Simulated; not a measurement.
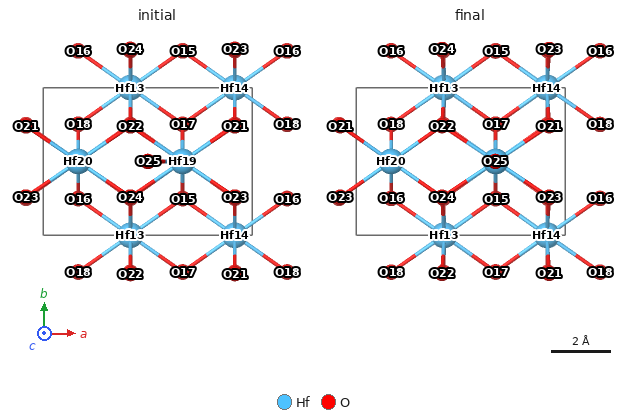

The structure of a slab of composition Hf8O17 (cut from the Fm-3m phase) before (left) and after (right) a constrained relaxation, at one scale.

Style: ball-and-stick. Shown: the cell of the calculation, outlined in the plane, without the vacuum (origin shifted), along the c axis.

Case: 1 O a cell, anchor, over a hollow O-O-Hf site. The slab is the (1 1 0) face of HfO2 with O on it. 12 atoms are held fixed.

Method: DFT PBE+D3(BJ), scalar-relativistic, plane waves, PAW.

Input
```yaml
crystal:
  lattice:
    - [7.174141898, 0.0, 0.0]
    - [0.0, 5.0728843852, 0.0]
    - [0.0, 0.0, 23.3806064235]
  atoms:
    - { symbol: Hf, position: [0.25, 0.5, 0.3421639223] }
    - { symbol: Hf, position: [0.75, 0.5, 0.3421639223] }
    - { symbol: O, position: [0.5, 0.75, 0.3421639223] }
    - { symbol: O, position: [0.0, 0.75, 0.3421639223] }
    - { symbol: O, position: [0.5, 0.25, 0.3421639223] }
    - { symbol: O, position: [0.0, 0.25, 0.3421639223] }
    - { symbol: Hf, position: [0.5, 0.0, 0.4188743139] }
    - { symbol: Hf, position: [0.0, 0.0, 0.4188743139] }
    - { symbol: O, position: [0.75, 0.25, 0.4188743139] }
    - { symbol: O, position: [0.25, 0.25, 0.4188743139] }
    - { symbol: O, position: [0.75, 0.75, 0.4188743139] }
    - { symbol: O, position: [0.25, 0.75, 0.4188743139] }
    - { symbol: Hf, position: [0.75, 0.5, 0.5042016817] }
    - { symbol: Hf, position: [0.25, 0.5, 0.5042016817] }
    - { symbol: O, position: [0.0, 0.7477188689, 0.4971746255] }
    - { symbol: O, position: [0.5, 0.7477188689, 0.4971746255] }
    - { symbol: O, position: [0.0, 0.2522811311, 0.4971746255] }
    - { symbol: O, position: [0.5, 0.2522811311, 0.4971746255] }
    - { symbol: Hf, position: [0.0, 0.0, 0.5645820386] }
    - { symbol: Hf, position: [0.5, 0.0, 0.5645820386] }
    - { symbol: O, position: [0.25, 0.2406993023, 0.5752541015] }
    - { symbol: O, position: [0.75, 0.2406993023, 0.5752541015] }
    - { symbol: O, position: [0.25, 0.7593006977, 0.5752541015] }
    - { symbol: O, position: [0.75, 0.7593006977, 0.5752541015] }
    - { symbol: O, position: [0.8333333333, 0.0, 0.6590842625], spin: 2.0 }
basis:
  ecutwfc: 420
kpoints:
  mp_grid: { grid: [2, 3, 1] }
hamiltonian:
  xc: pbe
  dispersion: d3bj
scf:
  occupations: { method: gaussian, width: 0.05 }
output:
  forces: true
  eigenvalues: true
  populations: true
  write_density: true
  write_potential: true
  elf: true
  volumetric_format: npy
magnetization:
  spin_polarized: true
relax:
  adjacent_minimum: "off"
  f_tol: 0.04
  max_steps: 100
  constraints: [{ sites: [0, 1, 2, 3, 4, 5, 6, 7, 8, 9, 10, 11] }]
efield:
  axis: 3
  dipole_correction: true
  ramp_width: 0.04
```

Run as
```bash
dft run input.yaml --threads 8 --pin off --max-ram 20480MiB --backend cpu --events-out ev --progress --plain --runs-dir out
```

Describe what moved and what it gained.

Over 9 geometry steps the energy falls by 0.791 eV per cell of the calculation. Largest force component left free by the constraints: 2.5 eV/Å at the start, 0.032 eV/Å at the end. The atom that moves furthest is O25 (1.19 Å within the plane). By element the largest moves are O 1.19 Å, Hf 0.18 Å. The cell doesn't change. Some distances before and after: Hf19–O25 2.512 → 2.025 Å, Hf8–Hf19 3.407 → 3.585 Å, O15–Hf19 2.030 → 2.176 Å, Hf13–Hf19 3.412 → 3.481 Å. Bond angles that change, for instance: Hf8–O17–Hf19 106.0° → 108.8°, Hf14–O21–Hf19 104.9° → 107.4°. The run took 11 min on 8 threads of Arm Neoverse V1, with other jobs on the host, peak memory 4.4 GiB.

Limits of the set-up: the k-point mesh may be coarse for a cell with partly filled bands; the periodic images lie only 5.1 Å apart, so the values are limited by the cell's size.
